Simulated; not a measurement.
A periodic structure is given below.

```
W Se
1.0
     3.27090    0.00000    0.00000
    -1.63545    2.83268    0.00000
     0.00000    0.00000   29.18475
W Se
3 6
Direct
  0.66667 0.33333 0.50000
  0.23145 0.59208 0.27346
  0.43522 0.74125 0.72654
  0.33427 0.66735 0.55737
  0.56530 0.25913 0.33084
  0.76896 0.40822 0.78383
  0.33240 0.66598 0.44263
  0.56437 0.25845 0.21617
  0.76803 0.40754 0.66916
```

Question: Work out the structure from the coordinates.

Answer: The stoichiometry is WSe2. With Z = 3, the cell contains 3 W, 6 Se. Around each W lie six Se in a trigonal prismatic arrangement at 2.52 Å. Se is linked to three W in a trigonal pyramidal arrangement at 2.52 Å. Some metal-metal contacts may not be counted. The contacts within bonding distance build WSe2 layers parallel to (001).

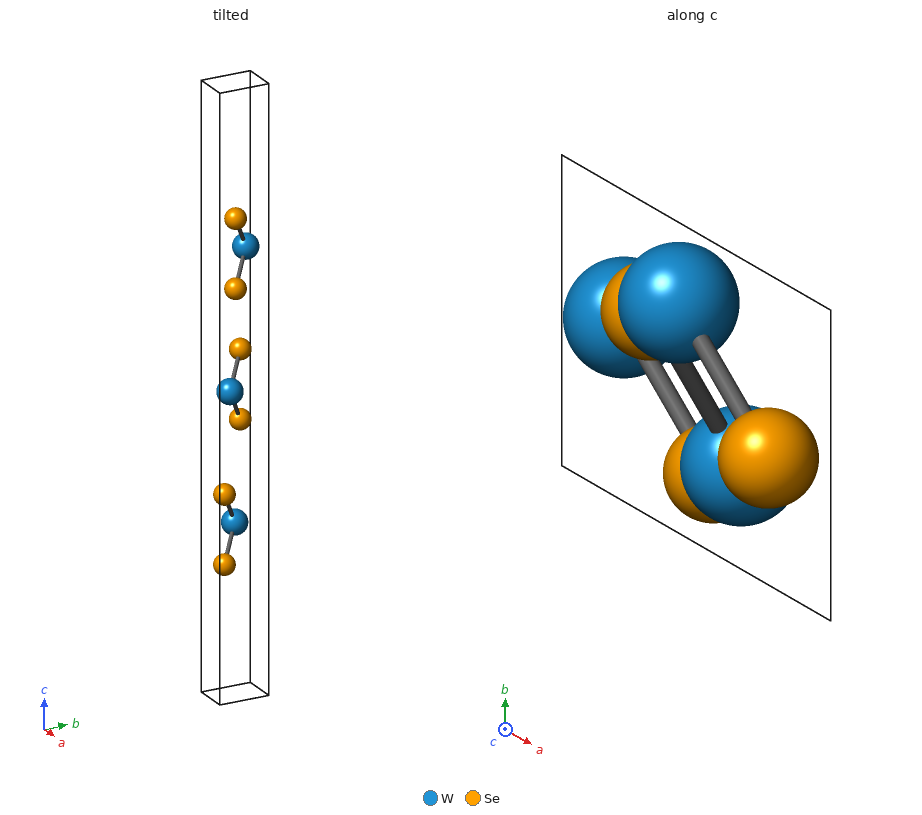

View slightly off an axis and along the c axis, drawn as a ball-and-stick model. The box is the simulation cell; atoms on or close to its faces, edges and corners are drawn wherever they repeat.

The model was built from a structure listed in the Materials Project. The cell was then strained or its atoms displaced on purpose. The program was used for an electronic-structure calculation on it.

A run of the PBEsol single point behind this (9 atoms in its input) needed 2.2 min (wall time) on 2 threads of Arm Neoverse V2, with a peak memory of 1.3 GiB. Launch command: `dft run input.yaml --threads 2 --pin off --max-ram 5120MiB --backend cpu --events-out ev --progress --plain --runs-dir out`. The host was shared, and the program was a development build.
